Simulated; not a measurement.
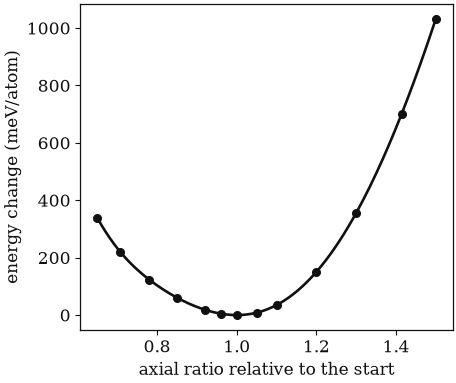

Plotted: energy change against relative axial ratio for AlN, space group F-43m (No. 216).

Starting cell:
```yaml
crystal:
  lattice:
    - [0.00000, 2.18490, 2.18490]
    - [2.18490, 0.00000, 2.18490]
    - [2.18490, 2.18490, 0.00000]
  atoms:
    - { symbol: Al, position: [0.00000, 0.00000, 0.00000] }
    - { symbol: N, position: [0.75000, 0.75000, 0.75000] }
```

Method: deformation of a crystal at fixed volume, lengths along the axis scaled against those across it, fractional coordinates fixed, by plane-wave density functional theory with PAW datasets, free energies less that of the undisturbed cell, pressure positive in compression; scalar-relativistic. Level: r2SCAN, no spin polarisation.

wave cutoff 500 eV; k mesh 10×10×10; occupations Gaussian; smearing width 0.05 eV; k shift (0, 0, 0) (mesh steps); start relaxed; path tetragonal; axis direction (0, 0, 1) (Cartesian unit vector).

From this curve and the settings, what does the calculation give for the pressure and gap on the k mesh at the same points?

The pressure goes from −15.2 GPa at relative axial ratio 0.650 to −4.5 GPa at 1.500, not monotonically, with a high of 0.0 GPa at 1.000. The gap on the k mesh stays open and runs from 3.157 eV at relative axial ratio 0.650 to 0.308 eV at 1.500, with its largest value, 3.941 eV, at 1.000.

```
axial ratio relative to the start  pressure (GPa)  gap on the k mesh (eV)
                            0.650           -15.2                   3.157
                            0.707           -10.5                   3.604
                            0.780            -5.5                   3.347
                            0.850            -2.4                   3.349
                            0.920            -0.6                   3.542
                            0.960            -0.1                   3.720
                            1.000             0.0                   3.941
                            1.050            -0.2                   3.780
                            1.100            -0.7                   3.610
                            1.200            -2.1                   3.235
                            1.300            -3.5                   2.780
                            1.414            -4.6                   1.613
                            1.500            -4.5                   0.308
```

Time and hardware: 13 of the runs behind this (r2SCAN single point; inputs of 2 atoms) took 5.6 to 11 s of wall time each (median 8.1 s), on one thread of Intel Xeon at 2.5 GHz (Skylake/Cascade Lake). Launch command: `dft run input.yaml --threads 1 --pin off --max-ram 2560MiB --backend cpu --events-out ev --progress --plain --runs-dir out`. The hosts were shared, so the times are rough. The program was a development build.
